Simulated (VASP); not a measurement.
CdO (slab)

```yaml
crystal:
  lattice:
    - [3.32269, 0.00000, 0.00000]
    - [0.00000, 3.32269, 0.00000]
    - [0.00000, 0.00000, 27.74750]
  atoms:
    - { symbol: Cd, position: [0.50000, 0.50000, 0.28819] }
    - { symbol: Cd, position: [0.00000, 0.00000, 0.37231] }
    - { symbol: Cd, position: [0.50000, 0.50000, 0.45751] }
    - { symbol: Cd, position: [0.00000, 0.00000, 0.54249] }
    - { symbol: Cd, position: [0.50000, 0.50000, 0.62769] }
    - { symbol: Cd, position: [0.00000, 0.00000, 0.71181] }
    - { symbol: O, position: [0.00000, 0.00000, 0.28730] }
    - { symbol: O, position: [0.50000, 0.50000, 0.37262] }
    - { symbol: O, position: [0.00000, 0.00000, 0.45743] }
    - { symbol: O, position: [0.50000, 0.50000, 0.54257] }
    - { symbol: O, position: [0.00000, 0.00000, 0.62738] }
    - { symbol: O, position: [0.50000, 0.50000, 0.71270] }
```

All numbers below come from Kohn-Sham DFT of a periodic cell, PBEsol, VASP PAW PBE potentials, recommended (VASP 6.6.1).

The density is the valence pseudo-density of a PAW calculation; it isn't the true density close to the nuclei.

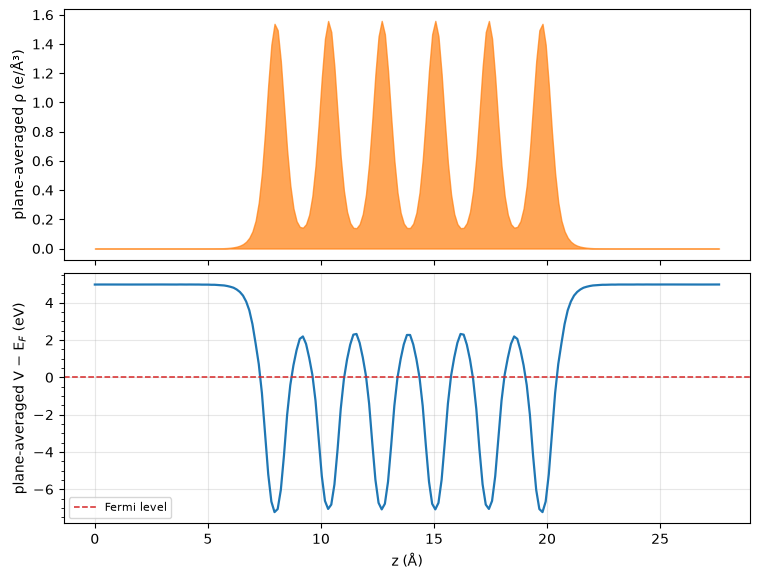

Figure 1. Plane average of the electrostatic potential energy of an electron and of the valence electron density across the slab.

Q: How far above the Fermi level of the calculation is the vacuum level?

A: 5.0 eV.

Q: How thick is the slab, and how wide the vacuum?

A: The outermost nuclei are 11.8 Å apart, in 6 atomic planes; the rest of the cell's height, 15.9 Å, is vacuum.

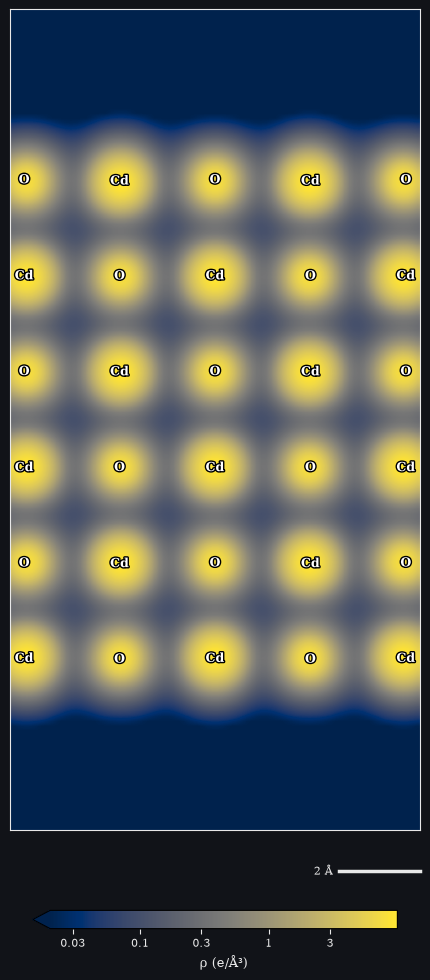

Figure 2. Valence electron density on the (110) plane of the calculation cell, a cut from vacuum to vacuum.

Q: What do the fields say about this system?

A:
- The section cuts through Cd and O sites.
- Cd–O (2.34 Å): ρ at the midpoint is about 0.35 e/Å³.
- The density dies away to nearly zero in the vacuum.

Time and hardware: the VASP run behind this took 80 s on 8 MPI ranks of Intel Xeon Platinum 8488C (Sapphire Rapids). Launch command: `mpirun -np 8 vasp_std > vasp.out`. The host was shared, so the time is rough.
